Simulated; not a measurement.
A structure file:

```
Co Si
1.0
     4.38583    0.00000    0.00000
     0.00000    4.38583    0.00000
     0.00000    0.00000    4.38583
Co Si
4 4
Direct
  0.14564 0.14564 0.14564
  0.35436 0.85436 0.64564
  0.64564 0.35436 0.85436
  0.85436 0.64564 0.35436
  0.84333 0.84333 0.84333
  0.65667 0.15667 0.34333
  0.34333 0.65667 0.15667
  0.15667 0.34333 0.65667
```

What would you see if this were drawn?

Answer. The formula is CoSi. It is primitive cubic, space group P2_13 (No. 198). One cell contains 4 Co, 4 Si, 8 atoms in all. Co bonds to seven Si at 2.30 to 2.40 Å. The neighbours of Si are seven Co at 2.30 to 2.40 Å. Not all metal-metal contacts are counted. The bonds build a three-dimensional framework.

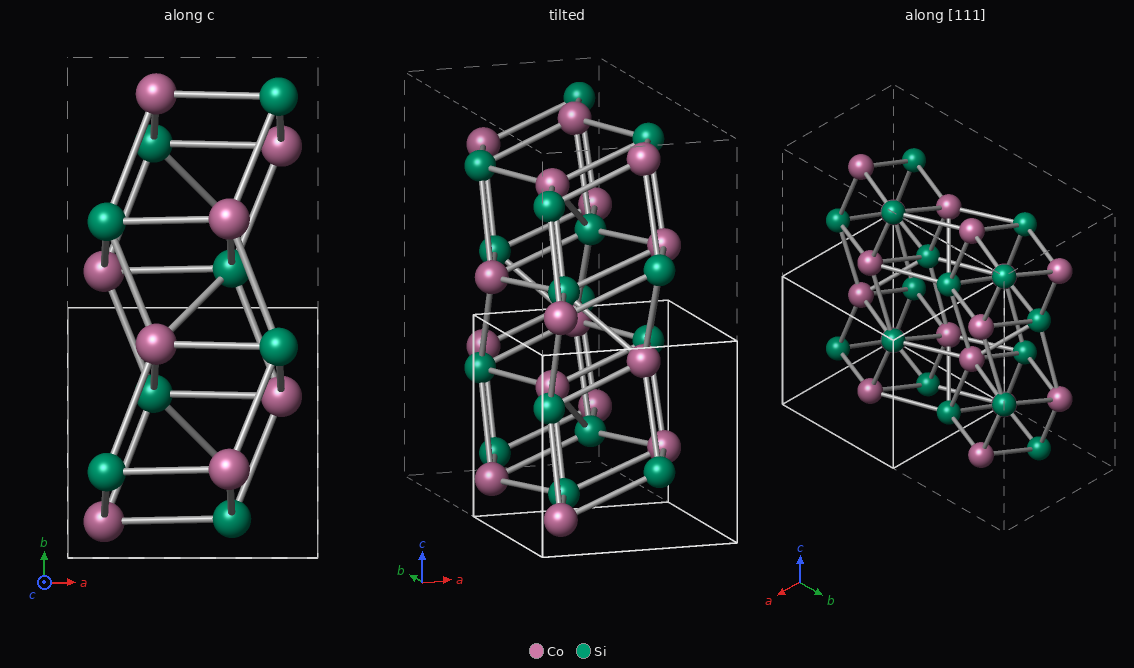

Ball-and-stick representation of a periodic structure, projected along the c axis, slightly off an axis and along [111]. 1×2×2 cells are drawn; the solid outline is the conventional unit cell.

The model was built from a structure as deposited in the Crystallography Open Database. Atoms and cell were optimised with DFT PBEsol, scalar-relativistic, plane waves, PAW.

Timing: a run of the PBEsol cell relaxation behind this (8 atoms in its input) took 43 s on 2 threads of Intel Xeon Platinum 8488C (Sapphire Rapids), with a peak memory of 0.52 GiB. Command: `dft run input.yaml --threads 2 --pin off --max-ram 5120MiB --backend cpu --events-out ev --progress --plain --runs-dir out`. The host was shared with other jobs. The program was a development build.
